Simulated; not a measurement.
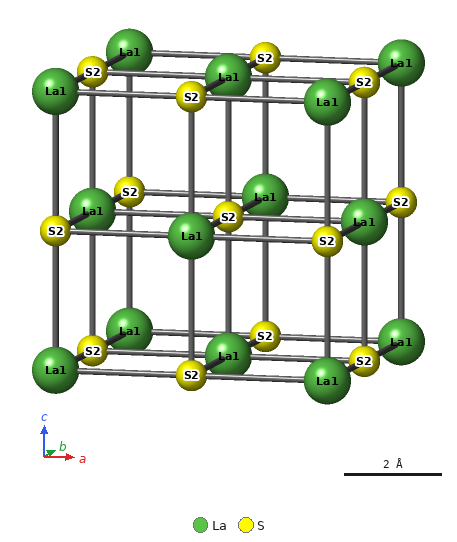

Figure 1. The structure (ball-and-stick view of the cell 4 times as large as that of the calculation, set on its symmetry axes, seen slightly off an axis; atoms are numbered from 1 in the order of the input). An atom can appear more than once, as a periodic image. Near neighbours in the periodic cell (some may lie outside the picture): La has 6 S at 2.93 Å; S has 6 La at 2.93 Å.

**Mending a single-point calculation on LaS**

System: LaS (Fm-3m, 2 atoms in the cell).
Method of run 1: DFT, PBE, all-electron LAPW.

The structure derives from an entry of the Crystallography Open Database. Text and figures count atoms from 1; the logs count them from 0 in places.

The input, run 1:
```yaml
crystal:
  lattice:
    - [0.0, 2.927, 2.927]
    - [2.927, 0.0, 2.927]
    - [2.927, 2.927, 0.0]
  atoms:
    - { symbol: La, position: [0.0, 0.0, 0.0] }
    - { symbol: S, position: [0.5, 0.5, 0.5] }
kpoints:
  mp_grid: { grid: [7, 7, 7] }
scf:
  occupations: { method: fermi_dirac, width: 0.3 }
  n_extra_bands: 0
  max_iter: 60
hamiltonian:
  xc: pbe
  pseudopotentials: { kind: all_electron, lapw: { basis_error: 0.001 } }
output:
  forces: true
  stress: true
  eigenvalues: true
  populations: true
```

Launched with:
```bash
dft run input.yaml --threads 1 --pin off --max-ram 2048MiB --backend cpu --events-out ev --progress --plain --runs-dir out
```

Hardware: 1 thread of Arm Neoverse V1, 112 GiB of memory available, shared host.

Output (run 1):
```
Error: inconsistent input (scf.n_extra_bands, scf.occupations.method): n_bands = 22 leaves no empty band above the 22 bands per channel that the deck's 43 electrons occupy, and the occupations search for the Fermi level (a smearing at a finite width, or tetrahedra): a level found among occupied bands alone can fill a metal as an insulator; raise scf.n_extra_bands until at least 23 bands are solved (omitted, it auto-derives to 28) (see scf.n_extra_bands in the input reference)
```

### Diagnose this run and give a change of the input that cures it.

A setting was made wrong on purpose: too few bands (`scf.n_extra_bands` and `scf.occupations`). Smearing needs empty bands above the Fermi level. The program refused the input: “inconsistent input (scf.n_extra_bands, scf.occupations.method): n_bands = 22 leaves no empty band above the 22 bands per channel that the deck's 43 electrons occupy, and the occupations search for the Fermi level (a smearing at a finite width, or tetrahedra): a level found among occupied bands alone can fill a metal as an insulator …”

A run of the same system that converges differs from this input as follows (lines with − go, lines with + come):
```diff
-  occupations: { method: fermi_dirac, width: 0.3 }
-  n_extra_bands: 0
-  max_iter: 60
+  occupations: { method: fermi_dirac, width: 0.03 }
```

Output, shortened to warnings, some set-up lines, iterations and results (run 2):
```
Basis set: ecut = 168.11301239302756 eV, 259 PW (Γ), exchange–correlation at level 2
Symmetry: 48 space group operations
k-points: 20 of 343
Initial density: superposition of atomic densities (chi_scale 0.1, normalization cell, long waves kept (reshape's long-wave potential 0.00 eV rms))
[...]
SCF iter   1: F=—  HF=-241975.365718 eV  |F-HF|=—  |Δ(HF+E_count)|=         —  Δρ=2.26e-2  dr2=5.28e-1  ethr=1.23e-3  ⟨swp⟩=2.0  Hψ=3388  notcnv=0
SCF iter   2: F=—  HF=-241975.228061 eV  |F-HF|=—  |Δ(HF+E_count)|=   1.38e-1  Δρ=1.36e-2  dr2=2.01e-1  ethr=1.23e-3  ⟨swp⟩=2.0  Hψ=1790  notcnv=0
SCF iter   3: F=—  HF=-241975.205428 eV  |F-HF|=—  |Δ(HF+E_count)|=   2.26e-2  Δρ=2.51e-3  dr2=3.10e-3  ethr=7.26e-6  ⟨swp⟩=2.5  Hψ=2877  notcnv=0
SCF iter   4: F=—  HF=-241975.213864 eV  |F-HF|=—  |Δ(HF+E_count)|=         —  Δρ=2.61e-3  dr2=7.94e-3  ethr=7.22e-6  ⟨swp⟩=3.0  Hψ=1934  notcnv=0
SCF iter   5: F=—  HF=-241975.205996 eV  |F-HF|=—  |Δ(HF+E_count)|=   7.87e-3  Δρ=8.37e-4  dr2=7.91e-4  ethr=7.22e-6  ⟨swp⟩=3.0  Hψ=1843  notcnv=0
SCF iter   6: F=—  HF=-241975.205456 eV  |F-HF|=—  |Δ(HF+E_count)|=   5.40e-4  Δρ=9.69e-5  dr2=9.89e-6  ethr=1.84e-6  ⟨swp⟩=2.6  Hψ=1753  notcnv=0
SCF iter   7: F=-241975.205448 eV  HF=-241975.205448 eV  |F-HF|=4.43e-8  |Δ(HF+E_count)|=   7.78e-6  Δρ=6.48e-6  dr2=1.29e-8  ethr=2.30e-8  ⟨swp⟩=2.8  Hψ=1749  notcnv=0
SCF 1 converged in 7 iterations: F = -241975.205448 eV  dr2 = 1.29e-8
SCF converged after 7 iterations
Free energy (F): -241975.205448 eV
Harris-Foulkes:  -241975.205448 eV  (|F-HF|=4.43e-8)
Internal energy: -241975.199419 eV  (E = F + TS)
E sigma→0 (E₀):  -241975.202433 eV
Entropy (-TS):   -0.006030 eV (-3.015 meV/atom)
Fermi energy:    14.433719 eV
--- Per-component energies (eV) ---
  E_band       = -3575.657534
  E_kinetic    = 257742.985353
  E_xc         = -6250.860332
  E_electrostatic = -493467.324440  (all electrons and nuclei)
  E_smearing   = -0.006030  (= −TS)
  E_closure    = 0.000000  (closes the sum)
  E_atoms      = -241961.938862  (free atoms, spherical and without spin; not in F)
  Σ components = -241975.205448   (vs F -241975.205448, Δ=0.00e0)
  Basis errors (estimates in eV, not in F): energy 4.1e-4 per atom: plane waves 3.7e-4 (2.1e-4 summed), levels above the bands 4.9e-22, relativity 2.5e-8, radial functions 4.0e-5, core shells 1.1e-11; eigenvalues (radial functions only) 7.9e-7; not estimated: angular momenta, meshes, grids; target …
--- Forces (eV/Å), atoms counted from 1 ---
  atom   1  La    -0.00000000     0.00000000    -0.00000000
  atom   2  S      0.00000000    -0.00000000     0.00000000
  max |Σ_I F_I| component: 2.50e-30 eV/Å
--- Stress (GPa, compression-positive) ---
        1.306634       0.000000      -0.000000
        0.000000       1.306634      -0.000000
       -0.000000      -0.000000       1.306634
  P = ⅓ Tr σ = 1.3066 GPa (13.066 kbar)
--- Löwdin populations: 2 sites ---
  site symbol       q [e]
     0     La     56.7371
     1      S     16.2040
  spilling = 0.000806 (of n_electrons = 73.000000)
```

The two runs side by side:

| quantity | run 1 | run 2 |
| --- | --- | --- |
| outcome | refused | converged |
| free energy per atom (eV) | – | −120987.6027 |
| pressure (GPa) | – | 1.31 |
| volume per atom (Å³) | – | 25.08 |
| largest force (eV/Å) | – | 0.000 |
| SCF iterations | – | 7 |
| irreducible k-points | – | 20 |
| plane waves at Γ | – | 259 |

Notes on run 2: The cell holds an odd number of electrons but the run has no spin polarisation.
